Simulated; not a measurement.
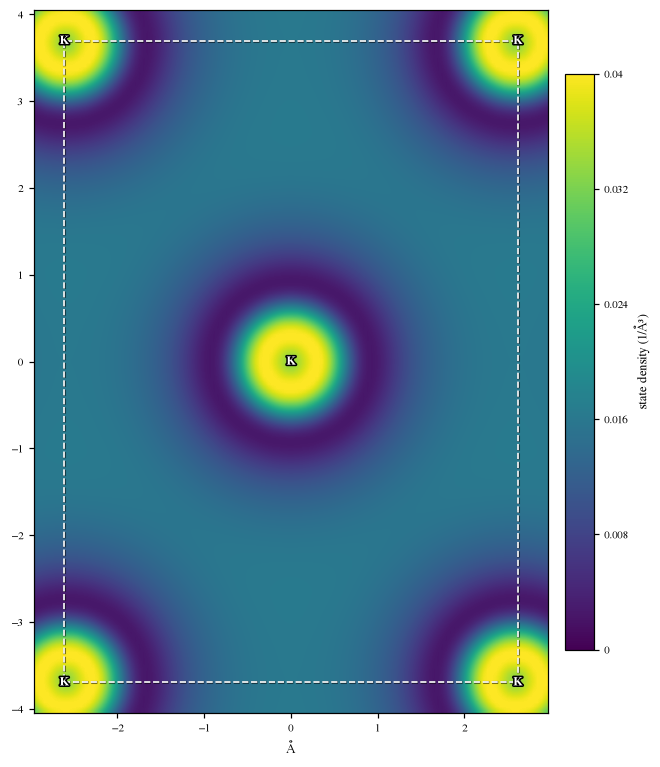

Figure. K. Density of the Kohn–Sham states from −0.25 to +0.25 eV about the Fermi level (the states at the Fermi level), scaled to one electron a cell: a map on the (110) plane of the conventional cell.

Space group Im-3m.

Computed with DFT PBE, scalar-relativistic, plane waves, PAW.

The plotted fields are those of the smooth pseudo-waves, so they aren't physical inside the PAW spheres.

What is the character of these states?

Answer. Projected on a minimal set of atomic orbitals (Löwdin), they are K 4s (over 95 %).

Time and hardware: of two timed runs behind this, the shorter took 0.55 s of wall time and the longer 2.1 s, on 2 threads of Intel Xeon 6975P-C (Granite Rapids). The hosts were shared, and the program was a development build.
